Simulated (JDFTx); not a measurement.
# Ti2O: 7 runs along one coordinate

System: Ti2O (P-3m1, 3 atoms in the cell).
Method: Kohn-Sham DFT of a periodic cell, PBE, PseudoDojo-SR-PBE-0.5-standard, no spin polarisation (JDFTx 1.7.0 (patched build)).

The 7 runs differ only in the geometry, by an even scaling of the cell at fixed fractional positions. The structure derives from an entry of the Crystallography Open Database.

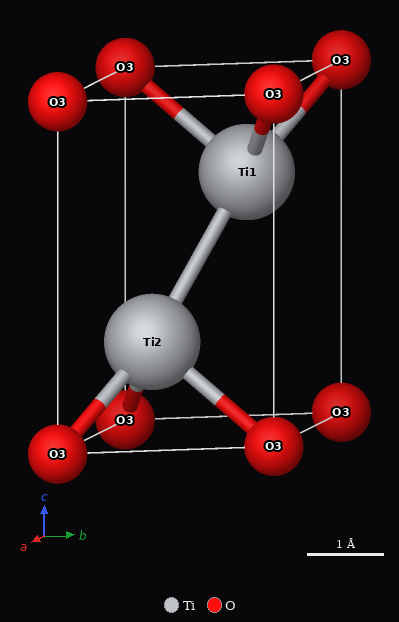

Figure 1. The structure of run 4 (ball-and-stick view of the cell of the calculation, seen slightly off an axis; atoms are numbered from 1 in the order of the input).

### Input of run 4
```
lattice \
    5.5168664482    -2.7584332241     0.0000000000 \
    0.0000000000     4.7777464934     0.0000000000 \
    0.0000000000     0.0000000000     8.9062792254
coords-type Lattice
ion Ti     0.3333333333     0.6666666667     0.7212600000 1
ion Ti     0.6666666667     0.3333333333     0.2787400000 1
ion O      0.0000000000     0.0000000000     0.0000000000 1

ion-species pseudo/Ti.upf
ion-species pseudo/O.upf
elec-cutoff 42 336
elec-ex-corr gga-PBE
kpoint-folding 10 10 6
elec-smearing Fermi 0.0018374661
elec-n-bands 22
electronic-SCF nIterations 100 energyDiffThreshold 1e-09
electronic-minimize nIterations 30 energyDiffThreshold 1e-7
forces-output-coords Cartesian

dump-name run.$VAR
dump End Ecomponents EigStats BandEigs Kpoints Forces Stress ElecDensity Dtot KEdensity
```

Command:
```bash
jdftx -c 1 -i Ti2O.in -o Ti2O.out
```

Run 3 differs from it as follows:
```diff
-    5.5168664482    -2.7584332241     0.0000000000 \
-    0.0000000000     4.7777464934     0.0000000000 \
-    0.0000000000     0.0000000000     8.9062792254
+    5.4798393832    -2.7399196916     0.0000000000 \
+    0.0000000000     4.7456801146     0.0000000000 \
+    0.0000000000     0.0000000000     8.8465037382
```

### Results, with one run withheld

| run | volume per atom (Å³) | free energy per atom, from the lowest run given (meV) | pressure (GPa) |
| --- | --- | --- | --- |
| 1 | 10.900 | 107.59 | 27.74 |
| 2 | 11.132 | 71.73 | 21.83 |
| 3 | 11.364 | ? | ? |
| 4 | 11.596 | 23.62 | 11.65 |
| 5 | 11.828 | 9.91 | 7.29 |
| 6 | 12.059 | 2.22 | 3.32 |
| 7 | 12.291 | 0.00 | −0.26 |

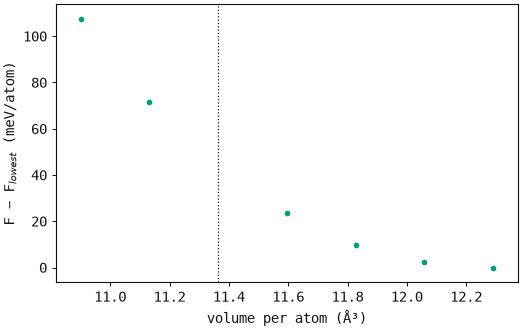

Figure 2. Free energy per atom of the runs given; the dotted line marks run 3.

Estimate the energy of run 3 from the others.

A cubic polynomial in V^(−2/3) (the Birch–Murnaghan form), fitted to the 6 runs given, misses them by at most 0.01 meV per atom. With x = V^(−2/3) − 0.19496 Å⁻², it reads F = 22.138 + 6299.3 x + 4.4897e+05 x² + 1.6382e+05 x³ (meV per atom). At run 3 it gives 44.00 meV per atom, and the run itself gives 44.00. The slope of the fit gives a pressure −dF/dV of 16.53 GPa there, and the run prints 16.50 GPa. The fit has its minimum at 12.276 Å³ per atom, where V d²F/dV² gives 183 GPa. Cell shape and fractional positions are held, so this is the stiffness under even scaling; the relaxed bulk modulus wasn't computed.

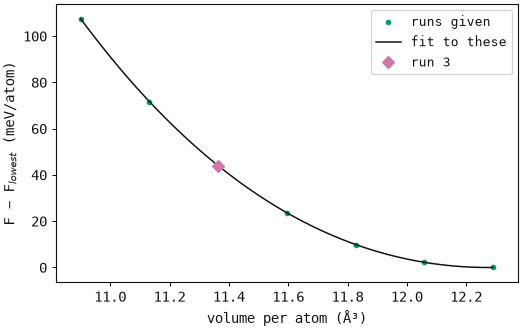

Figure 3. The fit and the withheld run.

### Some lines of the output (run 3)
```
[...]
unit cell volume = 230.058
     Etot =     -132.7603442554722335
        F =     -132.7606029584613054
	HOMO-LUMO gap: +0.002513
	Optical gap  : +0.016543 at state 7 ( [ +0.000000 +0.100000 +0.500000 ] spin 0 )
```

Time and hardware: 7 timed runs behind this (PBE equation of state; inputs of 3 atoms) took 4.6 to 9 min of wall time each (median 7.9 min), on one thread of Arm Neoverse V1. The hosts were shared with other jobs, which can slow a run.
